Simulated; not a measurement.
## Mending a single-point calculation on Al

System: Al (slab, 8 atoms in the cell).
Method of the first run: DFT, PBE, plane waves, PAW, PAW set soft_1, no spin polarisation.

The structure derives from a Materials Project entry. Some settings of this run were made unusual or wrong on purpose. Text and figures count atoms from 1; the logs count them from 0 in places.

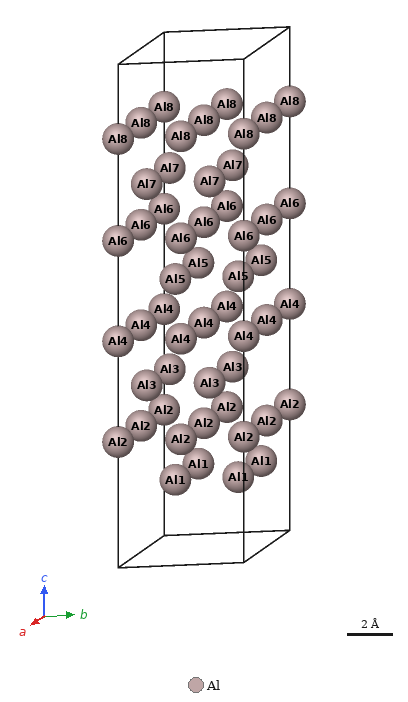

Figure 1. The input geometry (spheres-only view of the 2 × 2 repeat of the cell, with the vacuum cut short, seen slightly off an axis; atoms are numbered from 1 in the order of the input). An atom can appear more than once, as a periodic image.

### The input, the first run
```yaml
crystal:
  lattice:
    - [2.8535431553, 0.0, 0.0]
    - [-1.4267715777, 2.4712408633, 0.0]
    - [0.0, 0.0, 31.9749292464]
  atoms:
    - { symbol: Al, position: [0.3333333333, 0.6666666667, 0.1250980094] }
    - { symbol: Al, position: [0.0, 0.0, 0.1984481215] }
    - { symbol: Al, position: [0.6666666667, 0.3333333333, 0.2717982335] }
    - { symbol: Al, position: [0.0, 0.0, 0.3451483456] }
    - { symbol: Al, position: [0.3333333333, 0.6666666667, 0.417922392] }
    - { symbol: Al, position: [0.0, 0.0, 0.4916598235] }
    - { symbol: Al, position: [0.6666666667, 0.3333333333, 0.5654146328] }
    - { symbol: Al, position: [0.0, 0.0, 0.6403432229] }
basis:
  ecutwfc: 420
kpoints:
  mp_grid: { grid: [9, 9, 1] }
hamiltonian:
  xc: pbe
  pseudopotentials: { kind: paw, paw: { folder: soft_1 } }
scf:
  occupations: { method: fixed }
  max_iter: 60
output:
  forces: true
  eigenvalues: true
efield:
  axis: 3
  dipole_correction: true
  ramp_width: 0.04
```

Launched with:
```bash
dft run input.yaml --threads 1 --pin off --max-ram 3072MiB --backend cpu --events-out ev --progress --plain --runs-dir out
```

Hardware: 1 thread of Arm Neoverse V2, 24 GiB of memory available, shared host.

### Output, shortened to warnings, some set-up lines, iterations and results (the first run)
```
Basis set: ecut = 420 eV, 4451 PW (Γ), exchange–correlation on 40×40×432 points (8 copies of the dense FFT grid, shifted against one another)
Symmetry: 6 space group operations
k-points: 12 of 81 (time reversal used)
Initial density: superposition of atomic densities (neutral atoms: chi_scale 0, normalization atom)
[...]
SCF iter   1: F=—  HF=-4297.510453 eV  |F-HF|=—  |Δ(HF+E_count)|=         —  Δρ=1.98e-2  dr2=1.30e1  ethr=3.10e-3  p=0.000 e·Å  D=1.10e-8 V/Å  ΔV_dip=-0.00 eV  …
SCF iter   2: F=—  HF=-4306.427547 eV  |F-HF|=—  |Δ(HF+E_count)|=    8.92e0  Δρ=4.71e-2  dr2=5.21e2  ethr=3.10e-3  p=-0.093 e·Å  D=-7.46e-2 V/Å  ΔV_dip=2.38 eV  …
SCF iter   3: F=—  HF=-4303.181025 eV  |F-HF|=—  |Δ(HF+E_count)|=    3.25e0  Δρ=3.95e-2  dr2=5.47e2  ethr=3.10e-3  p=0.194 e·Å  D=1.55e-1 V/Å  ΔV_dip=-4.97 eV  …
SCF iter   4: F=—  HF=-4296.981901 eV  |F-HF|=—  |Δ(HF+E_count)|=    6.20e0  Δρ=1.05e-2  dr2=2.09e0  ethr=3.10e-3  p=0.010 e·Å  D=8.20e-3 V/Å  ΔV_dip=-0.26 eV  …
SCF iter   5: F=—  HF=-4296.896101 eV  |F-HF|=—  |Δ(HF+E_count)|=   8.58e-2  Δρ=7.68e-3  dr2=9.97e-1  ethr=3.10e-3  p=-0.005 e·Å  D=-4.35e-3 V/Å  ΔV_dip=0.14 eV  …
[... 8 lines ...]
SCF iter  14: F=—  HF=-4296.807182 eV  |F-HF|=—  |Δ(HF+E_count)|=   1.45e-7  Δρ=8.54e-6  dr2=5.33e-6  ethr=9.90e-9  p=-0.006 e·Å  D=-4.88e-3 V/Å  ΔV_dip=0.16 eV  …
SCF iter  15: F=—  HF=-4296.807182 eV  |F-HF|=—  |Δ(HF+E_count)|=   2.28e-8  Δρ=3.56e-6  dr2=1.96e-7  ethr=9.90e-9  p=-0.006 e·Å  D=-4.90e-3 V/Å  ΔV_dip=0.16 eV  …
SCF iter  16: F=—  HF=-4296.807182 eV  |F-HF|=—  |Δ(HF+E_count)|=   1.07e-8  Δρ=1.77e-6  dr2=1.17e-7  ethr=4.17e-10  p=-0.006 e·Å  D=-4.90e-3 V/Å  ΔV_dip=0.16 eV  …
SCF iter  17: F=-4296.807182 eV  HF=-4296.807182 eV  |F-HF|=3.33e-9  |Δ(HF+E_count)|=   6.84e-9  Δρ=8.14e-7  dr2=6.11e-9  ethr=4.17e-10  p=-0.006 e·Å  D=-4.90e-3 V/Å  …
SCF 1 converged in 17 iterations: F = -4296.807182 eV  dr2 = 6.11e-9
SCF converged after 17 iterations
Stability not checked: this state was not tested for a lower state beside it, because the mixer in use, unlike msr1, does not test its closes by its own steps (another_mixer; see scf.mixing.algorithm and scf.lower_state_search)
Free energy (F): -4296.807182 eV
Harris-Foulkes:  -4296.807182 eV  (|F-HF|=3.33e-9)
Internal energy: -4296.807182 eV  (E = F + TS)
E sigma→0 (E₀):  -4296.807182 eV
Fermi energy:    4.568841 eV
Dipole field:    D = -0.004913 V/Å  (p = -0.006122 e·Å, saw-weighted, corrected)
Work function:   Φ+ = 3.2867 eV   Φ− = 3.1296 eV
Levels:          The Fermi level and band energies are counted from a zero that moves with the ramp; work functions are not
--- Per-component energies (eV) ---
  E_band       = -38.243610
  E_kinetic    = 177.885686
  E_local      = -6623.618936  (includes V_loc(G=0)·N_el)
  E_nonlocal   = 79.397931
  E_hartree    = 3292.662621
  E_xc         = -298.612673
  E_vxc        = -229.536275  (∫ρ·V_xc dr)
  E_paw        = -3754.937603  (= ΣΔE_a)
  E_vpaw       = -27.696139  (= ΣTr[D̂ρ^β])
  E_aug_tail   = -0.000016  (compensation charges beyond the density's cutoff)
  E_efield     = 0.000015  (sawtooth field / dipole correction)
  E_vefield    = -0.002766  (∫n·V_field dr)
  E_ewald      = 2830.415793
  E_smearing   = -0.000000  (= −TS)
  E_closure    = -0.000000  (closes the sum)
  Σ components = -4296.807182   (vs F -4296.807182, Δ=0.00e0)
--- Forces (eV/Å), atoms counted from 1 ---
  atom   1  Al     0.00000000     0.00000000    -0.46866722
  atom   2  Al    -0.00000000    -0.00000000    -0.00082730
  atom   3  Al    -0.00000000    -0.00000000     0.06453165
  atom   4  Al     0.00000000     0.00000000    -0.05324737
  atom   5  Al    -0.00000000     0.00000000     0.11183516
  atom   6  Al    -0.00000000    -0.00000000    -0.13366081
  atom   7  Al     0.00000000    -0.00000000     0.10360843
  atom   8  Al     0.00000000     0.00000000     0.37643019
  max |Σ_I F_I| component: 2.73e-6 eV/Å
```

> What went wrong, and how is the input to be mended?

A setting was made wrong on purpose: fixed occupations whatever the gap (`scf.occupations`). Fixed occupations are valid only where a gap stays open. The program still converged; that alone doesn't make its numbers results for the intended system. The program warns: filled and empty bands overlap.

A run of the same system that converges differs from this input as follows (lines with − go, lines with + come):
```diff
-  occupations: { method: fixed }
-  max_iter: 60
+  occupations: { method: gaussian, width: 0.1 }
```

### Output, shortened to warnings, some set-up lines, iterations and results (the second run)
```
Basis set: ecut = 420 eV, 4451 PW (Γ), exchange–correlation on 40×40×432 points (8 copies of the dense FFT grid, shifted against one another)
Symmetry: 6 space group operations
k-points: 12 of 81 (time reversal used)
Initial density: superposition of atomic densities (neutral atoms: chi_scale 0, normalization atom)
[...]
SCF iter   1: F=—  HF=-4299.961484 eV  |F-HF|=—  |Δ(HF+E_count)|=         —  Δρ=1.95e-2  dr2=1.10e1  ethr=3.10e-3  p=0.000 e·Å  D=1.10e-8 V/Å  ΔV_dip=-0.00 eV  …
SCF iter   2: F=—  HF=-4299.190662 eV  |F-HF|=—  |Δ(HF+E_count)|=   7.71e-1  Δρ=6.98e-3  dr2=4.04e-1  ethr=3.10e-3  p=0.002 e·Å  D=1.54e-3 V/Å  ΔV_dip=-0.05 eV  …
SCF iter   3: F=—  HF=-4299.178566 eV  |F-HF|=—  |Δ(HF+E_count)|=   1.21e-2  Δρ=1.90e-3  dr2=5.56e-2  ethr=1.68e-3  p=0.001 e·Å  D=9.79e-4 V/Å  ΔV_dip=-0.03 eV  …
SCF iter   4: F=—  HF=-4299.174965 eV  |F-HF|=—  |Δ(HF+E_count)|=   3.60e-3  Δρ=3.81e-4  dr2=7.55e-4  ethr=2.32e-4  p=0.001 e·Å  D=6.31e-4 V/Å  ΔV_dip=-0.02 eV  …
SCF iter   5: F=—  HF=-4299.175076 eV  |F-HF|=—  |Δ(HF+E_count)|=   1.12e-4  Δρ=1.21e-4  dr2=9.94e-5  ethr=3.15e-6  p=0.001 e·Å  D=5.23e-4 V/Å  ΔV_dip=-0.02 eV  …
SCF iter   6: F=—  HF=-4299.175124 eV  |F-HF|=—  |Δ(HF+E_count)|=   4.73e-5  Δρ=2.58e-5  dr2=1.27e-5  ethr=4.14e-7  p=0.001 e·Å  D=4.50e-4 V/Å  ΔV_dip=-0.01 eV  …
SCF iter   7: F=—  HF=-4299.175123 eV  |F-HF|=—  |Δ(HF+E_count)|=   9.28e-8  Δρ=8.40e-6  dr2=1.76e-6  ethr=5.27e-8  p=0.001 e·Å  D=4.44e-4 V/Å  ΔV_dip=-0.01 eV  …
SCF iter   8: F=-4299.175124 eV  HF=-4299.175124 eV  |F-HF|=1.28e-8  |Δ(HF+E_count)|=   5.52e-8  Δρ=2.90e-6  dr2=6.78e-8  ethr=4.17e-10  p=0.001 e·Å  D=4.44e-4 V/Å  …
SCF 1 converged in 8 iterations: F = -4299.175124 eV  dr2 = 6.78e-8
SCF converged after 8 iterations
Free energy (F): -4299.175124 eV
Harris-Foulkes:  -4299.175124 eV  (|F-HF|=1.28e-8)
Internal energy: -4299.152037 eV  (E = F + TS)
E sigma→0 (E₀):  -4299.163580 eV
Entropy (-TS):   -0.023087 eV (-2.886 meV/atom)
Fermi energy:    3.034918 eV
Dipole field:    D = 0.000528 V/Å  (p = 0.000658 e·Å, saw-weighted, corrected)
Work function:   Φ+ = 4.0454 eV   Φ− = 4.0623 eV
Levels:          The Fermi level and band energies are counted from a zero that moves with the ramp; work functions are not
--- Per-component energies (eV) ---
  E_band       = -30.934560
  E_kinetic    = 175.851341
  E_local      = -6633.897338  (includes V_loc(G=0)·N_el)
  E_nonlocal   = 80.114879
  E_hartree    = 3302.394229
  E_xc         = -298.995526
  E_vxc        = -229.983654  (∫ρ·V_xc dr)
  E_paw        = -3755.035400  (= ΣΔE_a)
  E_vpaw       = -27.809673  (= ΣTr[D̂ρ^β])
  E_aug_tail   = -0.000016  (compensation charges beyond the density's cutoff)
  E_efield     = 0.000000  (sawtooth field / dipole correction)
  E_vefield    = 0.000301  (∫n·V_field dr)
  E_ewald      = 2830.415793
  E_smearing   = -0.023087  (= −TS)
  E_closure    = -0.000000  (closes the sum)
  Σ components = -4299.175124   (vs F -4299.175124, Δ=0.00e0)
--- Forces (eV/Å), atoms counted from 1 ---
  atom   1  Al     0.00000000     0.00000000    -0.06070930
  atom   2  Al     0.00000000    -0.00000000     0.03333847
  atom   3  Al    -0.00000000    -0.00000000     0.00425540
  atom   4  Al     0.00000000     0.00000000    -0.12467667
  atom   5  Al     0.00000000     0.00000000     0.16220203
  atom   6  Al    -0.00000000    -0.00000000    -0.01851818
  atom   7  Al    -0.00000000    -0.00000000     0.02710051
  atom   8  Al     0.00000000     0.00000000    -0.02301811
  max |Σ_I F_I| component: 2.58e-5 eV/Å
```

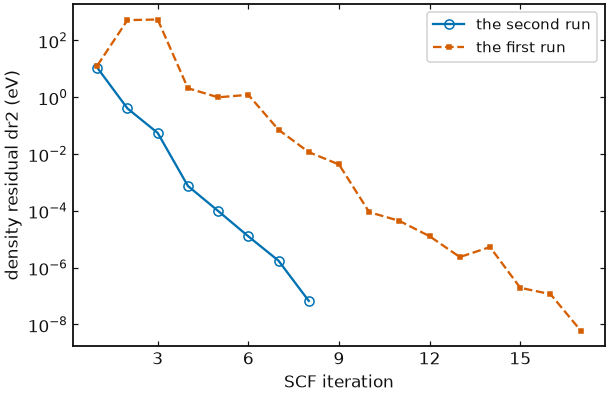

Figure 2. Convergence of the two runs: density residual dr2 against the SCF iteration. The second run takes 8 iterations in all, and the first run takes 17.

### The two runs side by side

| quantity | the first run | the second run |
| --- | --- | --- |
| outcome | converged | converged |
| free energy per atom (eV) | −537.1009 | −537.3969 |
| energy per atom, smearing taken to zero (eV) | −537.1009 | −537.3954 |
| gap on the mesh (eV) | 0.00 | 0.00 |
| work function (eV) | – | 4.05 |
| largest force (eV/Å) | 0.469 | 0.162 |
| SCF iterations | 17 | 8 |
| irreducible k-points | 12 | 12 |
| plane waves at Γ | 4451 | 4451 |
| wall time (shared host) | 9.4 s | 4.5 s |

The total energy of the second run is 294.5 meV per atom lower, which measures the change of settings and not a stability. The largest force goes from 0.469 to 0.162 eV/Å. The SCF takes 8 iterations against 17. On the same kind of shared host the second run took about 0.47 times as long.
